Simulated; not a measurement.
Read the following structure.

```cif
data_structure
_symmetry_space_group_name_H-M 'P 1'
_symmetry_Int_Tables_number 1
_cell_length_a 5.1545
_cell_length_b 5.1545
_cell_length_c 5.1545
_cell_angle_alpha 90.000
_cell_angle_beta 90.000
_cell_angle_gamma 90.000
_cell_volume 136.95
loop_
_atom_site_label
_atom_site_type_symbol
_atom_site_fract_x
_atom_site_fract_y
_atom_site_fract_z
_atom_site_occupancy
In1 In 0.00000 0.00000 0.00000 1
P1 P 0.50000 0.00000 0.00000 1
In2 In 0.00000 0.50000 0.50000 1
P2 P 0.50000 0.50000 0.50000 1
In3 In 0.50000 0.00000 0.50000 1
P3 P 0.00000 0.00000 0.50000 1
In4 In 0.50000 0.50000 0.00000 1
P4 P 0.00000 0.50000 0.00000 1
```

Describe what this structure looks like.

Answer. Chemical formula InP. The structure has Fm-3m (No. 225) symmetry and a face-centred cubic lattice. The prototype is rock salt (NaCl type). Counting shared atoms by their share gives 4 In, 4 P, or 8 atoms. The polyhedra are InP6 octahedra; they share corners and edges. Each In atom has six P in an octahedral arrangement at 2.58 Å around it. P is coordinated by six In in an octahedral arrangement at 2.58 Å. The bonds build a three-dimensional framework.

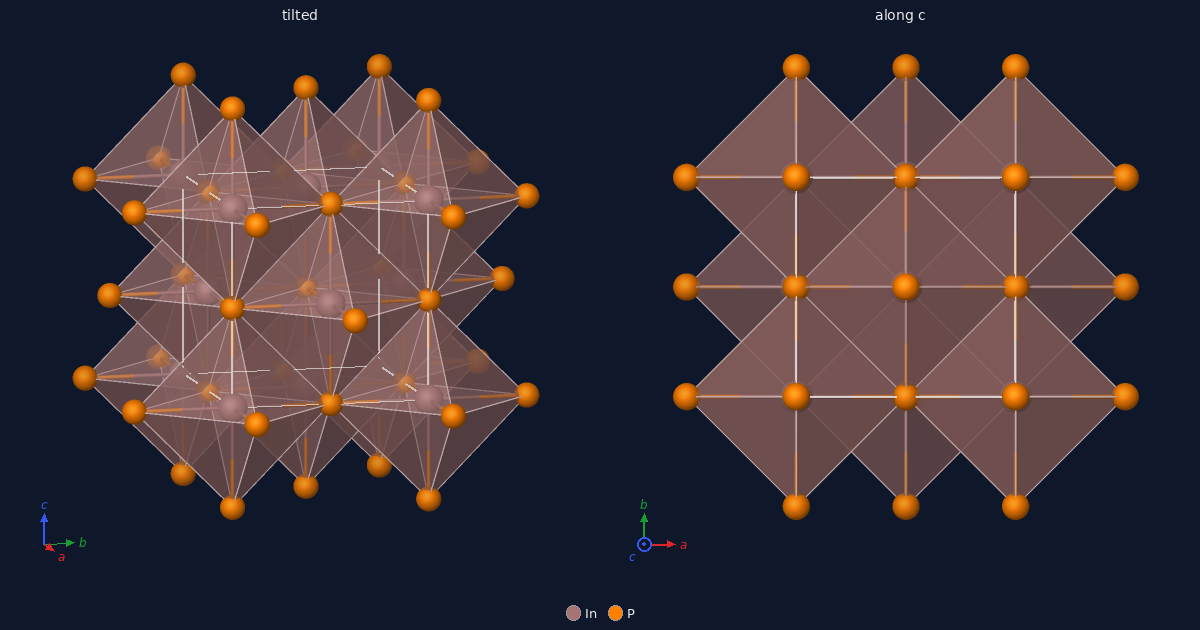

A polyhedral rendering, viewed slightly off an axis and along the c axis. The parallelepiped is the conventional unit cell. Some neighbours outside the box are added. Colours: indium brown, phosphorus orange.

The cell started as a structure as deposited in the Crystallography Open Database. It was relaxed with the program, DFT PBEsol, scalar-relativistic, plane waves, PAW under a constraint or pressure on the cell, so some stress remains.

At this level of theory the cell isn't at rest (compressed, at 22 GPa), so its distances can differ from those at equilibrium, the more so the softer the solid.

The PBEsol cell relaxation behind this (2 atoms in its input) took 18 s (wall time) on one thread of Intel Xeon Platinum 8488C (Sapphire Rapids), with a peak memory of 0.42 GiB. The command was `dft run input.yaml --threads 1 --pin off --max-ram 3072MiB --backend cpu --events-out ev --progress --plain --runs-dir out`. The host was shared, and the program was a development build.
